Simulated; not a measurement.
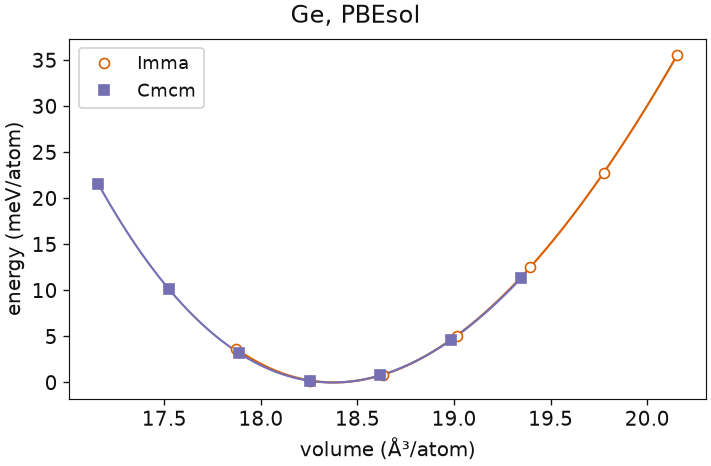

The figure shows the energy against volume, with one curve for each structure, for Ge. Each energy curve has its own zero, so the curves don't rank the structures.

Method: plane-wave DFT, no spin polarisation; energies at scaled volumes of the given cell, shape and fractions fixed, counted from the fit's minimum, third-order Birch-Murnaghan fit. Level: PBEsol.

- occupations: Fermi–Dirac
- smearing width: 0.05 eV
- potentials: built-in PAW
- wave cutoff: 420 eV
- density cutoff: 1680 eV

Settings that differ: Imma: k mesh 11×11×11; Cmcm: k mesh 10×10×6.

Give the values behind the plot as a table.

Imma:
```json
{"volume (Å³/atom)": "17.87", "energy (meV/atom)": "3.63"}
{"volume (Å³/atom)": "18.25", "energy (meV/atom)": "0.21"}
{"volume (Å³/atom)": "18.63", "energy (meV/atom)": "0.86"}
{"volume (Å³/atom)": "19.01", "energy (meV/atom)": "5.10"}
{"volume (Å³/atom)": "19.39", "energy (meV/atom)": "12.54"}
{"volume (Å³/atom)": "19.78", "energy (meV/atom)": "22.80"}
{"volume (Å³/atom)": "20.16", "energy (meV/atom)": "35.57"}
```

Cmcm:
```json
{"volume (Å³/atom)": "17.16", "energy (meV/atom)": "21.54"}
{"volume (Å³/atom)": "17.52", "energy (meV/atom)": "10.15"}
{"volume (Å³/atom)": "17.89", "energy (meV/atom)": "3.17"}
{"volume (Å³/atom)": "18.25", "energy (meV/atom)": "0.18"}
{"volume (Å³/atom)": "18.62", "energy (meV/atom)": "0.78"}
{"volume (Å³/atom)": "18.98", "energy (meV/atom)": "4.62"}
{"volume (Å³/atom)": "19.35", "energy (meV/atom)": "11.37"}
```

Note: the atomic fractions, and in a volume scan the shape, are frozen while scaling, which makes layered, chain and framework solids too stiff.

Run times: of two timed runs behind this (PBEsol equation of state; inputs of 2 atoms), the shorter needed 8.8 s of wall time and the longer 20 s, on 2 threads of AMD EPYC 9R45 (Zen 5) or Intel Xeon at 2.7 GHz. The hosts were shared, and the program was a development build.
